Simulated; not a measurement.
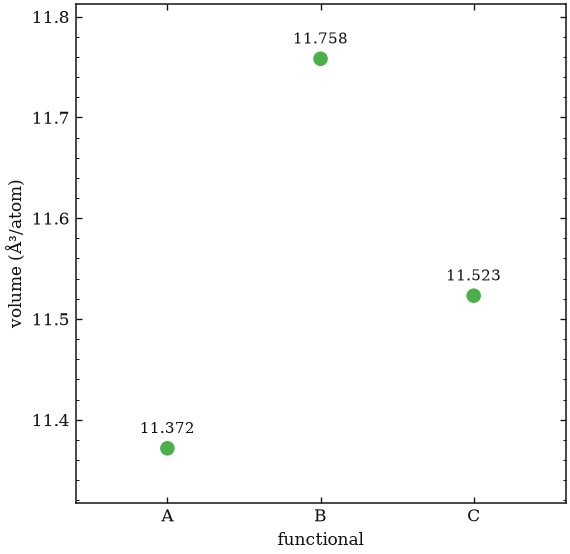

The picture above shows the volume by functional for GaN, space group P6_3mc (No. 186). The labels are replaced by letters. In alphabetical order the cases are: PBE; PBE+D3(BJ); PBEsol.

Cell as given: a = 3.180 Å, b = 3.180 Å, c = 5.166 Å, α = 90.00°, β = 90.00°, γ = 120.00°; 4 atoms.

Computed with an electronic-structure code: volume and cell lengths of one structure relaxed by several density functionals; plane waves with PAW datasets, Γ-centred k mesh. All runs: no spin polarisation.

occupations Gaussian; smearing width 0.02 eV.

The space group named is that of the starting cell.

Which letter stands for which functional?

Answer. A: PBEsol (11.4 Å³/atom); B: PBE (11.8 Å³/atom); C: PBE+D3(BJ) (11.5 Å³/atom).

Run times: 3 of the runs behind this (inputs of 4 atoms) needed 13 to 84 s of wall time each, on 1 to 4 threads of Arm Neoverse V2 or Intel Xeon Platinum 8375C (Ice Lake). The hosts were shared, and the program was a development build.
